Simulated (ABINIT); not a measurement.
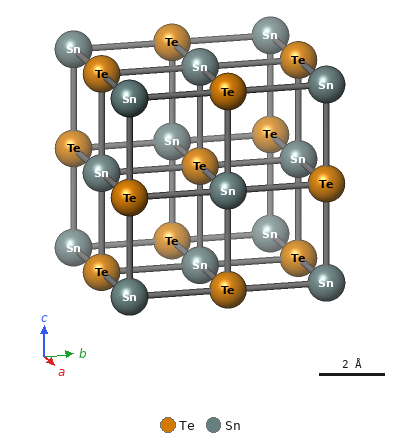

**Figure 1.** The structure as given in the input (ball-and-stick view of the cell 4 times as large as that of the calculation, set on its symmetry axes, seen slightly off an axis). Near neighbours in the crystal (not all of them lie inside the picture): Te has 6 Sn at 3.15 Å; Sn has 6 Te at 3.15 Å.

## Run report: SnTe, dielectric calculation (part 1 of 2)

System: SnTe (Fm-3m, 2 atoms in the cell).
Method: Kohn-Sham DFT of a periodic cell, PBE, SPMS NC PBE v1.0, no spin polarisation (ABINIT 10.8.3).

The structure derives from an entry of the Crystallography Open Database.

### Output
```
.Version 10.8.3 of ABINIT
 DATASET    1 : space group Fm -3 m (#225); Bravais cF (face-center cubic)
================================================================================
 Values of the parameters that define the memory need for DATASET  1.
     intxc =       0    ionmov =       0      iscf =       7    lmnmax =       6
     lnmax =       6     mgfft =      40  mpssoang =       3    mqgrid =    3001
     natom =       2  nloc_mem =       1    nspden =       1   nspinor =       1
    nsppol =       1      nsym =      48    n1xccc =    2501    ntypat =       2
    occopt =       1   xclevel =       2
       mpw =        2683          nfft =       64000          nkpt =           2
================================================================================
================================================================================

 DATASET    2 : space group Fm -3 m (#225); Bravais cF (face-center cubic)
================================================================================
 Values of the parameters that define the memory need for DATASET  2 (RF).
     intxc =       0      iscf =      -3    lmnmax =       6     lnmax =       6
     mgfft =      40  mpssoang =       3    mqgrid =    3001     natom =       2
  nloc_mem =       1    nspden =       1   nspinor =       1    nsppol =       1
      nsym =      48    n1xccc =    2501    ntypat =       2    occopt =       1
   xclevel =       2
      nfft =       64000          nkpt =          16
================================================================================
================================================================================

 DATASET    3 : space group Fm -3 m (#225); Bravais cF (face-center cubic)
================================================================================
 Values of the parameters that define the memory need for DATASET  3 (RF).
     intxc =       0      iscf =       7    lmnmax =       6     lnmax =       6
     mgfft =      40  mpssoang =       3    mqgrid =    3001     natom =       2
  nloc_mem =       1    nspden =       1   nspinor =       1    nsppol =       1
      nsym =      48    n1xccc =    2501    ntypat =       2    occopt =       1
   xclevel =       2
      nfft =       64000          nkpt =          16
================================================================================
================================================================================

--------------------------------------------------------------------------------
------------- Echo of variables that govern the present computation ------------
--------------------------------------------------------------------------------
 -outvars: echo values of preprocessed input variables --------
            acell      1.8897261259E+00  1.8897261259E+00  1.8897261259E+00 Bohr
              amu      1.27600000E+02  1.18710000E+02
           diemac      6.00000000E+00
             ecut      2.60000000E+01 Hartree
           getddk1          0
           getddk2          0
           getddk3          2
           getwfk1          0
           getwfk2          1
           getwfk3          1
             iscf1          7
             iscf2         -3
             iscf3          7
              ixc          11
           jdtset        1    2    3
           kptopt1          1
           kptopt2          2
           kptopt3          2
         kptrlatt        2   -2    2     -2    2    2     -2   -2    2
          kptrlen      2.38169743E+01
            natom           2
            nband1         15
            nband2         15
            nband3         15
           ndtset           3
            ngfft          40      40      40
             nkpt1          2
             nkpt2         16
             nkpt3         16
             nqpt1          0
             nqpt2          1
             nqpt3          1
            nstep          80
             nsym          48
           ntypat           2
        optdriver1          0
        optdriver2          1
        optdriver3          1
           prtden           0
        prtebands           0
           prteig           0
            prtwf1          1
            prtwf2          1
            prtwf3          0
           rfelfd1          0
           rfelfd2          2
           rfelfd3          3
            rprim      0.0000000000E+00  3.1508500000E+00  3.1508500000E+00
                       3.1508500000E+00  0.0000000000E+00  3.1508500000E+00
                       3.1508500000E+00  3.1508500000E+00  0.0000000000E+00
           shiftk      5.00000000E-01  5.00000000E-01  5.00000000E-01
          spgroup         225
           tolvrs1     1.00000000E-15
           tolvrs2     0.00000000E+00
           tolvrs3     1.00000000E-08
           tolwfr1     0.00000000E+00
           tolwfr2     1.00000000E-18
           tolwfr3     0.00000000E+00
            typat      1  2
           xangst      3.1508500000E+00  3.1508500000E+00  3.1508500000E+00
                       0.0000000000E+00  0.0000000000E+00  0.0000000000E+00
            xcart      5.9542435638E+00  5.9542435638E+00  5.9542435638E+00
                       0.0000000000E+00  0.0000000000E+00  0.0000000000E+00
             xred      5.0000000000E-01  5.0000000000E-01  5.0000000000E-01
                       0.0000000000E+00  0.0000000000E+00  0.0000000000E+00
            znucl       52.00000   50.00000

================================================================================

 chkinp: Checking input parameters for consistency, jdtset=   1.

 chkinp: Checking input parameters for consistency, jdtset=   2.

 chkinp: Checking input parameters for consistency, jdtset=   3.

================================================================================
== DATASET  1 ==================================================================

--- !DatasetInfo
iteration_state: {dtset: 1, }
dimensions: {natom: 2, nkpt: 2, mband: 15, nsppol: 1, nspinor: 1, nspden: 1, mpw: 2683, }
cutoff_energies: {ecut:  26.0, pawecutdg:  -1.0, }
electrons: {nelect:   3.00000000E+01, charge:   0.00000000E+00, occopt:   1.00000000E+00, tsmear:   1.00000000E-02, }
meta: {optdriver: 0, ionmov: 0, optcell: 0, iscf: 7, paral_kgb: 0, }
...

 Exchange-correlation functional for the present dataset will be:
  GGA: Perdew-Burke-Ernzerhof functional - ixc=11
  J.P.Perdew, K.Burke, M.Ernzerhof, PRL 77, 3865 (1996)

 Real(R)+Recip(G) space primitive vectors, cartesian coordinates (Bohr,Bohr^-1):
 R(1)=  0.0000000  5.9542436  5.9542436  G(1)= -0.0839737  0.0839737  0.0839737
 R(2)=  5.9542436  0.0000000  5.9542436  G(2)=  0.0839737 -0.0839737  0.0839737
 R(3)=  5.9542436  5.9542436  0.0000000  G(3)=  0.0839737  0.0839737 -0.0839737
 Unit cell volume ucvol=  4.2219179E+02 bohr^3
 Angles (23,13,12)=  6.00000000E+01  6.00000000E+01  6.00000000E+01 degrees

 getcut: wavevector=  0.0000  0.0000  0.0000  ngfft=  40  40  40
         ecut(hartree)=     26.000   => boxcut(ratio)=   2.06951

--- Pseudopotential description ------------------------------------------------
- pspini: atom type   1  psp file is ./52_Te_16_2.3_2.3_pbe_n_v1.0.psp8
  52.00000  16.00000    220731                znucl, zion, pspdat
    8   11    2    4       600   0.00000      pspcod,pspxc,lmax,lloc,mmax,r2well
    5.99000000000000    5.00000000000000    0.00000000000000   rchrg,fchrg,qchrg
     nproj     2     2     2
     extension_switch     1

- pspini: atom type   2  psp file is ./50_Sn_14_2.5_3.0_pbe_n_v1.0.psp8
  50.00000  14.00000    220731                znucl, zion, pspdat
    8   11    2    4       600   0.00000      pspcod,pspxc,lmax,lloc,mmax,r2well
    5.99000000000000    6.50000000000000    0.00000000000000   rchrg,fchrg,qchrg
     nproj     2     2     2
     extension_switch     1

   2.12711500E+03                                ecore*ucvol(ha*bohr**3)
--------------------------------------------------------------------------------

================================================================================

--- !BeginCycle
iteration_state: {dtset: 1, }
solver: {iscf: 7, nstep: 80, nline: 4, wfoptalg: 0, }
tolerances: {tolvrs: 1.00E-15, }
...

     iter   Etot(hartree)      deltaE(h)  residm     vres2
 ETOT  1  -169.45824453232    -1.695E+02 3.711E-01 2.481E+01
 ETOT  2  -170.04828265497    -5.900E-01 1.487E-04 1.499E+01
 ETOT  3  -170.05100051482    -2.718E-03 1.617E-05 9.967E-01
 ETOT  4  -170.05120485894    -2.043E-04 2.357E-06 4.301E-02
 ETOT  5  -170.05122007970    -1.522E-05 9.292E-08 7.870E-04
 ETOT  6  -170.05122019640    -1.167E-07 5.586E-10 1.039E-04
 ETOT  7  -170.05122020942    -1.301E-08 6.341E-11 2.666E-05
 ETOT  8  -170.05122021606    -6.648E-09 5.595E-11 1.403E-08
 ETOT  9  -170.05122021607    -1.421E-12 7.555E-14 3.510E-09
 ETOT 10  -170.05122021607    -3.268E-12 9.180E-15 4.762E-12
 ETOT 11  -170.05122021607     1.563E-12 6.016E-17 1.259E-13
 ETOT 12  -170.05122021607    -6.253E-13 1.859E-18 6.982E-15
 ETOT 13  -170.05122021607    -3.979E-13 3.602E-20 3.784E-17

 At SCF step   13       vres2   =  3.78E-17 < tolvrs=  1.00E-15 =>converged.

 Cartesian components of stress tensor (hartree/bohr^3)
  sigma(1 1)= -2.78148831E-05  sigma(3 2)=  0.00000000E+00
  sigma(2 2)= -2.78148831E-05  sigma(3 1)=  0.00000000E+00
  sigma(3 3)= -2.78148831E-05  sigma(2 1)=  0.00000000E+00

--- !ResultsGS
iteration_state: {dtset: 1, }
comment   : Summary of ground state results
lattice_vectors:
- [  0.0000000,   5.9542436,   5.9542436, ]
- [  5.9542436,   0.0000000,   5.9542436, ]
- [  5.9542436,   5.9542436,   0.0000000, ]
lattice_lengths: [   8.42057,    8.42057,    8.42057, ]
lattice_angles: [ 60.000,  60.000,  60.000, ] # degrees, (23, 13, 12)
lattice_volume:   4.2219179E+02
convergence: {deltae: -3.979E-13, res2:  3.784E-17, residm:  3.602E-20, diffor: null, }
etotal    :  -1.70051220E+02
entropy   :   0.00000000E+00
fermie    :   1.91606370E-01
cartesian_stress_tensor: # hartree/bohr^3
- [ -2.78148831E-05,   0.00000000E+00,   0.00000000E+00, ]
- [  0.00000000E+00,  -2.78148831E-05,   0.00000000E+00, ]
- [  0.00000000E+00,   0.00000000E+00,  -2.78148831E-05, ]
pressure_GPa:   8.1834E-01
xred      :
- [  5.0000E-01,   5.0000E-01,   5.0000E-01, Te]
- [  0.0000E+00,   0.0000E+00,   0.0000E+00, Sn]
cartesian_forces: # hartree/bohr
- [ -0.00000000E+00,  -0.00000000E+00,  -0.00000000E+00, ]
- [ -0.00000000E+00,  -0.00000000E+00,  -0.00000000E+00, ]
force_length_stats: {min:   0.00000000E+00, max:   0.00000000E+00, mean:   0.00000000E+00, }
...

 Integrated electronic density in atomic spheres:
 ------------------------------------------------
 Atom  Sphere_radius  Integrated_density
    1        2.00000         11.93844972
    2        2.00000         10.47433466
================================================================================

 ----iterations are completed or convergence reached----

 Mean square residual over all n,k,spin=   40.019E-22; max=  36.019E-21
 reduced coordinates (array xred) for    2 atoms
       0.500000000000      0.500000000000      0.500000000000
       0.000000000000      0.000000000000      0.000000000000
 rms dE/dt=  0.0000E+00; max dE/dt=  0.0000E+00; dE/dt below (all hartree)
    1       0.000000000000      0.000000000000      0.000000000000
    2       0.000000000000      0.000000000000      0.000000000000

 cartesian coordinates (angstrom) at end:
    1      3.15085000000000     3.15085000000000     3.15085000000000
    2      0.00000000000000     0.00000000000000     0.00000000000000

 cartesian forces (hartree/bohr) at end:
    1     -0.00000000000000    -0.00000000000000    -0.00000000000000
    2     -0.00000000000000    -0.00000000000000    -0.00000000000000
 frms,max,avg= 0.0000000E+00 0.0000000E+00   0.000E+00  0.000E+00  0.000E+00 h/b

 cartesian forces (eV/Angstrom) at end:
    1     -0.00000000000000    -0.00000000000000    -0.00000000000000
    2     -0.00000000000000    -0.00000000000000    -0.00000000000000
 frms,max,avg= 0.0000000E+00 0.0000000E+00   0.000E+00  0.000E+00  0.000E+00 e/A
 length scales=  1.889726125908  1.889726125908  1.889726125908 bohr
              =  1.000000000000  1.000000000000  1.000000000000 angstroms
 Fermi (or HOMO) energy (hartree) =   0.19161   Average Vxc (hartree)=  -0.37012
 Eigenvalues (hartree) for nkpt=   2  k points:
 kpt#   1, nband= 15, wtk=  0.75000, kpt= -0.2500  0.5000  0.0000 (reduced coord)
  -1.14128   -1.14125   -1.14125   -1.14124   -1.14122   -0.57525   -0.57483   -0.57474
  -0.57449   -0.57443   -0.19453   -0.05148    0.07482    0.11343    0.13657
 prteigrs : prtvol=0 or 1, do not print more k-points.

--- !EnergyTerms
iteration_state     : {dtset: 1, }
comment             : Components of total free energy in Hartree
kinetic             :  8.07367746003675E+01
hartree             :  3.60621405059548E+01
xc                  : -3.97891368566559E+01
Ewald energy        : -1.07509793749092E+02
psp_core            :  5.03826709110575E+00
local_psp           : -1.15633686502751E+02
non_local_psp       : -2.89557853049980E+01
total_energy        : -1.70051220216068E+02
total_energy_eV     : -4.62732943489981E+03
band_energy         : -1.69174366414723E+01
...

 Cartesian components of stress tensor (hartree/bohr^3)
  sigma(1 1)= -2.78148831E-05  sigma(3 2)=  0.00000000E+00
  sigma(2 2)= -2.78148831E-05  sigma(3 1)=  0.00000000E+00
  sigma(3 3)= -2.78148831E-05  sigma(2 1)=  0.00000000E+00

-Cartesian components of stress tensor (GPa)         [Pressure=  8.1834E-01 GPa]
- sigma(1 1)= -8.18342113E-01  sigma(3 2)=  0.00000000E+00
- sigma(2 2)= -8.18342113E-01  sigma(3 1)=  0.00000000E+00
- sigma(3 3)= -8.18342113E-01  sigma(2 1)=  0.00000000E+00

================================================================================
== DATASET  2 ==================================================================

--- !DatasetInfo
iteration_state: {dtset: 2, }
dimensions: {natom: 2, nkpt: 16, mband: 15, nsppol: 1, nspinor: 1, nspden: 1, mpw: 2683, }
cutoff_energies: {ecut:  26.0, pawecutdg:  -1.0, }
electrons: {nelect:   3.00000000E+01, charge:   0.00000000E+00, occopt:   1.00000000E+00, tsmear:   1.00000000E-02, }
meta: {optdriver: 1, rfelfd: 2, }
...

 mkfilename : getwfk/=0, take file _WFK from output of DATASET   1.

 Exchange-correlation functional for the present dataset will be:
  GGA: Perdew-Burke-Ernzerhof functional - ixc=11
  J.P.Perdew, K.Burke, M.Ernzerhof, PRL 77, 3865 (1996)

 Real(R)+Recip(G) space primitive vectors, cartesian coordinates (Bohr,Bohr^-1):
 R(1)=  0.0000000  5.9542436  5.9542436  G(1)= -0.0839737  0.0839737  0.0839737
 R(2)=  5.9542436  0.0000000  5.9542436  G(2)=  0.0839737 -0.0839737  0.0839737
 R(3)=  5.9542436  5.9542436  0.0000000  G(3)=  0.0839737  0.0839737 -0.0839737
 Unit cell volume ucvol=  4.2219179E+02 bohr^3
 Angles (23,13,12)=  6.00000000E+01  6.00000000E+01  6.00000000E+01 degrees
 setup1 : take into account q-point for computing boxcut.

 getcut: wavevector=  0.0000  0.0000  0.0000  ngfft=  40  40  40
         ecut(hartree)=     26.000   => boxcut(ratio)=   2.06951
--------------------------------------------------------------------------------

 ==>  initialize data related to q vector <==

 The list of irreducible perturbations for this q vector is:
    1)    idir= 1    ipert=   3
    2)    idir= 2    ipert=   3
    3)    idir= 3    ipert=   3

================================================================================

--------------------------------------------------------------------------------
 Perturbation wavevector (in red.coord.)   0.000000  0.000000  0.000000
 Perturbation : derivative vs k along direction   1
 The set of symmetries contains only one element for this perturbation.
 symkpt : not enough symmetry to change the number of k points.

--------------------------------------------------------------------------------

--------------------------------------------------------------------------------
```
